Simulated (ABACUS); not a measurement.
**Run report: Ge, geometry relaxation (part 1 of 2)**

The run: geometry relaxation of Ge (Fd-3m, 2 atoms in the cell). Method and program: Kohn-Sham DFT of a periodic cell, PBE, GBRV ultrasoft 1.5 PBE, no spin polarisation (ABACUS 3.10.1).

The structure derives from an entry of the Crystallography Open Database.

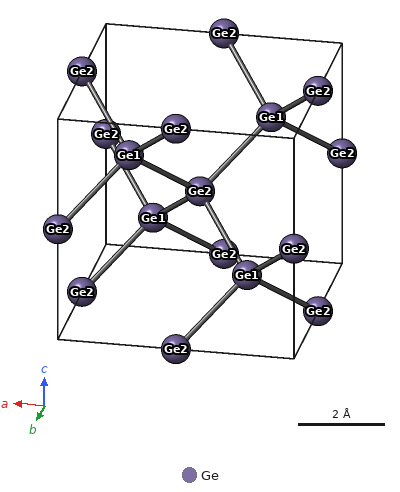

Figure 1. The structure as given in the input (ball-and-stick view of the cell 4 times as large as that of the calculation, set on its symmetry axes, seen at an oblique angle; atoms are numbered from 1 in the order of the input).

Input:
```
INPUT_PARAMETERS
suffix              Ge
calculation         cell-relax
basis_type          pw
pseudo_dir          ./
symmetry            1
dft_functional      pbe
ecutwfc             40
pseudo_rcut         10
nspin               1
nbands              18
ks_solver           dav
smearing_method     fd
smearing_sigma      0.00367493
scf_thr             1e-08
scf_nmax            100
mixing_type         broyden
mixing_beta         0.7
cal_force           1
cal_stress          1
ecutrho             320
relax_nmax          60
force_thr_ev        0.01
relax_method        cg
out_stru            1
stress_thr          1
kpar                4
```

File STRU:
```
ATOMIC_SPECIES
Ge 72.6300 ge_pbe_v1.4.uspp.F.UPF

LATTICE_CONSTANT
7.5601949712

LATTICE_VECTORS
0.0000000000 0.7071067812 0.7071067812
0.7071067812 0.0000000000 0.7071067812
0.7071067812 0.7071067812 0.0000000000

ATOMIC_POSITIONS
Cartesian

Ge
0.0
2
1.0606601718 1.0606601718 1.0606601718 1 1 1
0.7071067812 0.7071067812 0.7071067812 1 1 1
```

File KPT:
```
K_POINTS
0
Gamma
6 6 6 0 0 0
```

Launched with:
```bash
OMP_NUM_THREADS=1 mpirun -np 4 abacus > log
```

Output:
```
ABACUS v3.10.1

               Atomic-orbital Based Ab-initio Computation at UStc

 ------------------------------------------------------------------------------------

 READING GENERAL INFORMATION
                           global_out_dir = OUT.Ge/
                           global_in_card = INPUT
                               pseudo_dir = ./
                              orbital_dir =
                                    DSIZE = 4
                                    GSIZE = 1

 READING UNITCELL INFORMATION
                                    ntype = 1
                  lattice constant (Bohr) = 7.56019
              lattice constant (Angstrom) = 4.00068

 READING ATOM TYPE 1
                               atom label = Ge
                      L=0, number of zeta = 1
                      L=1, number of zeta = 1
                      L=2, number of zeta = 1
             number of atom for this type = 2

                        TOTAL ATOM NUMBER = 2
CARTESIAN COORDINATES ( UNIT =       7.560194971200 Bohr ).
    atom                   x                   y                   z     mag                  vx                  vy                  vz
tauc_Ge1            1.0606601718        1.0606601718        1.0606601718  0.0000        0.0000000000        0.0000000000        0.0000000000
tauc_Ge2            0.7071067812        0.7071067812        0.7071067812  0.0000        0.0000000000        0.0000000000        0.0000000000

                          Volume (Bohr^3) = 305.551
                             Volume (A^3) = 45.278

 Lattice vectors: (Cartesian coordinate: in unit of a_0)
                   +0           +0.707107           +0.707107
            +0.707107                  +0           +0.707107
            +0.707107           +0.707107                  +0
 Reciprocal vectors: (Cartesian coordinate: in unit of 2 pi/a_0)
            -0.707107           +0.707107           +0.707107
            +0.707107           -0.707107           +0.707107
            +0.707107           +0.707107           -0.707107
 The esolver type has been set to : ksdft_pw

                PAO radial cut off (Bohr) = 10

 Read in pseudopotential file is ge_pbe_v1.4.uspp.F.UPF
                     pseudopotential type = US
          exchange-correlation functional = PBE
                 nonlocal core correction = 1
                        valence electrons = 14
                                     lmax = 2
                           number of zeta = 3
                     number of projectors = 6
                           L of projector = 0
                           L of projector = 0
                           L of projector = 1
                           L of projector = 1
                           L of projector = 2
                           L of projector = 2
     initial pseudo atomic orbital number = 18

 SETUP THE ELECTRONS NUMBER
            electron number of element Ge = 14
      total electron number of element Ge = 28
            AUTOSET number of electrons:  = 28
                           occupied bands = 14
                                   NBANDS = 18
                                   NLOCAL = 18

%%%%%%%%%%%%%%%%%%%%%%%%%%%%%%%%%%%%%%%%%%%%%%%%%%%%%%%%%%%%%%%%%%%%%%%%%%%%%%%%%%%%%%%%%%%%%%%%%%%%%%%%%%
 Warning: the number of valence electrons in pseudopotential > 4 for Ge: [Ar] 3d10 4s2 4p2
 Pseudopotentials with additional electrons can yield (more) accurate outcomes, but may be less efficient.
 If you're confident that your chosen pseudopotential is appropriate, you can safely ignore this warning.
%%%%%%%%%%%%%%%%%%%%%%%%%%%%%%%%%%%%%%%%%%%%%%%%%%%%%%%%%%%%%%%%%%%%%%%%%%%%%%%%%%%%%%%%%%%%%%%%%%%%%%%%%%

 SETUP THE PLANE WAVE BASIS
 energy cutoff for charge/potential (unit:Ry) = 160
            fft grid for charge/potential = [ 32, 32, 32 ]
                        fft grid division = [ 1, 1, 1 ]
        big fft grid for charge/potential = [ 45, 45, 45 ]
                                     nbxx = 91125
                                     nrxx = 32768

 SETUP PLANE WAVES FOR CHARGE/POTENTIAL
                    number of plane waves = 10417
                         number of sticks = 637

 PARALLEL PW FOR CHARGE/POTENTIAL
     PROC   COLUMNS(POT)             PW
        1            637          10417
 --------------- sum -------------------
        1            637          10417
                            number of |g| = 156
                                  max |g| = 230
                                  min |g| = 0

 energy cutoff for dense charge/potential (unit:Ry) = 320
      fft grid for dense charge/potential = [ 45, 45, 45 ]
                                     nrxx = 91125

 SETUP PLANE WAVES FOR dense CHARGE/POTENTIAL
                    number of plane waves = 29603
                         number of sticks = 1261

 PARALLEL PW FOR dense CHARGE/POTENTIAL
     PROC   COLUMNS(POT)             PW
        1           1261          29603
 --------------- sum -------------------
        1           1261          29603
                            number of |g| = 311
                                  max |g| = 461.5
                                  min |g| = 0

----------- Double Check Mixing Parameters Begin ------------
mixing_type: broyden
mixing_beta: 0.7
mixing_gg0: 1
mixing_gg0_min: 0.1
mixing_ndim: 8
----------- Double Check Mixing Parameters End ------------

 LATTICE VECTORS: (CARTESIAN COORDINATE: IN UNIT OF A0)
                   +0           +0.707107           +0.707107
            +0.707107                  +0           +0.707107
            +0.707107           +0.707107                  +0
                       right hand lattice = 1
                                   NORM_A = 1
                                   NORM_B = 1
                                   NORM_C = 1
                           ALPHA (DEGREE) = 60
                           BETA  (DEGREE) = 60
                           GAMMA (DEGREE) = 60

 The lattice vectors have been changed (STRU_SIMPLE.cif)

(for optimal symmetric configuration:)
                             BRAVAIS TYPE = 3
                     BRAVAIS LATTICE NAME = 03. Cubic F (face-centered)
                                    ibrav = 3
                                    IBRAV = 3
                                  BRAVAIS = FACE CENTERED CUBIC
                       LATTICE CONSTANT A = 1.41421
Original cell was already a primitive cell.
                        ROTATION MATRICES = 48
              PURE POINT GROUP OPERATIONS = 24
                   SPACE GROUP OPERATIONS = 48
                                       C2 = 3
                                       C3 = 8
                                       C4 = 0
                                       C6 = 0
                                       S1 = 6
                                       S3 = 0
                                       S4 = 6
                                       S6 = 0
                              POINT GROUP = T_d
               POINT GROUP IN SPACE GROUP = O_h

 SETUP K-POINTS
                                    nspin = 1
                   Input type of k points = Monkhorst-Pack(Gamma)
                                   nkstot = 216
                       right hand lattice = 1
(for reciprocal lattice: )
                             BRAVAIS TYPE = 2
                     BRAVAIS LATTICE NAME = 02. Cubic I (body-centered)
                                    ibrav = 2
                       right hand lattice = 1
(for k-lattice: )
                             BRAVAIS TYPE = 2
                     BRAVAIS LATTICE NAME = 02. Cubic I (body-centered)
                                    ibrav = 2
                       right hand lattice = 1
                        ROTATION MATRICES = 48
                               nkstot_ibz = 16
K-POINTS REDUCTION ACCORDING TO SYMMETRY
     IBZ    DIRECT_X    DIRECT_Y    DIRECT_Z  WEIGHT  ibz2bz
       1  0.00000000  0.00000000  0.00000000  0.0046       0
       2  0.16666667  0.16666667  0.16666667  0.0370       1
       3  0.33333333  0.33333333  0.33333333  0.0370       2
       4  0.50000000  0.50000000  0.50000000  0.0185       3
       5  0.16666667  0.16666667  0.00000000  0.0278       7
       6  0.33333333  0.33333333  0.16666667  0.1111       8
       7  0.50000000  0.50000000  0.33333333  0.1111       9
       8  0.50000000  0.33333333  0.33333333  0.1111      10
       9  0.33333333  0.16666667  0.16666667  0.0556      11
      10  0.33333333  0.33333333  0.00000000  0.0278      14
      11  0.50000000  0.50000000  0.16666667  0.1111      15
      12 -0.33333333  0.33333333  0.33333333  0.0556      16
      13  0.50000000  0.50000000  0.00000000  0.0139      21
      14  0.50000000  0.33333333  0.16666667  0.1111      51
      15  0.50000000  0.33333333 -0.33333333  0.1111      52
      16  0.50000000  0.33333333 -0.16666667  0.0556      58

                               nkstot now = 16
[... K-POINTS DIRECT COORDINATES: 16 rows ...]

           k-point number in this process = 4
       minimum distributed K point number = 4
[... stars of the k points ...]

[... K-POINTS CARTESIAN COORDINATES: 4 rows ...]

[... K-POINTS DIRECT COORDINATES: 4 rows ...]

 SETUP PLANE WAVES FOR WAVE FUNCTIONS
     energy cutoff for wavefunc (unit:Ry) = 40
              fft grid for wave functions = [ 32, 32, 32 ]
                    number of plane waves = 1639
                         number of sticks = 187

 PARALLEL PW FOR WAVE FUNCTIONS
     PROC   COLUMNS(POT)             PW
        1            187           1639
 --------------- sum -------------------
        1            187           1639

 SETUP NONLOCAL PSEUDOPOTENTIALS IN PLANE WAVE BASIS
 Ge non-local projectors:
 projector 1 L=0
 projector 2 L=0
 projector 3 L=1
 projector 4 L=1
 projector 5 L=2
 projector 6 L=2
      TOTAL NUMBER OF NONLOCAL PROJECTORS = 36

 Init Non-Local PseudoPotential table :
 Init Non-Local-Pseudopotential done.

                                     npwx = 1315

 Make real space PAO into reciprocal space.
       max mesh points in Pseudopotential = 695
     dq(describe PAO in reciprocal space) = 0.01
                                    max q = 1272

 number of pseudo atomic orbitals for Ge is 3
WARNING: norm of atomic wavefunction # 3 of atomic type Ge is 0.999782, renormalized

 -------------------------------------------
 STEP OF RELAXATION : 1
 -------------------------------------------
                                 init_chg = atomic

 PW ALGORITHM --------------- ION=   1  ELEC=   1--------------------------------

 Notice: Threshold on eigenvalues was too large.
 hsover_error=0.28 > DRHO=0.0349554
 Origin diag ethr = 0.01
 New diag ethr = 0.000124841

 Density error is 0.0351799949916
                          Error Threshold = 0.000124840658155
----------------------------------------------------------
     Energy           Rydberg                 eV
----------------------------------------------------------
 E_KohnSham     -427.2955004143      -5813.6535353963
 E_Harris       -426.9223312797      -5808.5763088475
 E_Fermi        0.6015595183         8.1846371354
----------------------------------------------------------

 PW ALGORITHM --------------- ION=   1  ELEC=   2--------------------------------

 Density error is 0.00384528903599
                          Error Threshold = 0.000125642839256
----------------------------------------------------------
     Energy           Rydberg                 eV
----------------------------------------------------------
 E_KohnSham     -427.2958542251      -5813.6583492394
 E_Harris       -426.8759465177      -5807.9452117844
 E_Fermi        0.6164644096         8.3874285851
----------------------------------------------------------

 PW ALGORITHM --------------- ION=   1  ELEC=   3--------------------------------

 Density error is 5.1208992253e-05
                          Error Threshold = 1.37331751285e-05
----------------------------------------------------------
     Energy           Rydberg                 eV
----------------------------------------------------------
 E_KohnSham     -427.2960865854      -5813.6615106624
 E_Harris       -427.3673791842      -5814.6314962322
 E_Fermi        0.6258558295         8.5152054075
----------------------------------------------------------

 PW ALGORITHM --------------- ION=   1  ELEC=   4--------------------------------

 Density error is 7.4557151946e-06
                          Error Threshold = 1.82889258046e-07
----------------------------------------------------------
     Energy           Rydberg                 eV
----------------------------------------------------------
 E_KohnSham     -427.2961112702      -5813.6618465161
 E_Harris       -427.2782069010      -5813.4182450769
 E_Fermi        0.6259668880         8.5167164359
----------------------------------------------------------

 PW ALGORITHM --------------- ION=   1  ELEC=   5--------------------------------

 Density error is 1.57468340801e-07
                          Error Threshold = 2.66275542664e-08
----------------------------------------------------------
     Energy           Rydberg                 eV
----------------------------------------------------------
 E_KohnSham     -427.2961139046      -5813.6618823602
 E_Harris       -427.2972513443      -5813.6773580204
 E_Fermi        0.6263060889         8.5213315016
----------------------------------------------------------

 PW ALGORITHM --------------- ION=   1  ELEC=   6--------------------------------

 Density error is 1.103652015e-08
                          Error Threshold = 5.62386931431e-10
----------------------------------------------------------
     Energy           Rydberg                 eV
----------------------------------------------------------
 E_KohnSham     -427.2961139509      -5813.6618829900
 E_Harris       -427.2950407725      -5813.6472816490
 E_Fermi        0.6263547927         8.5219941506
```
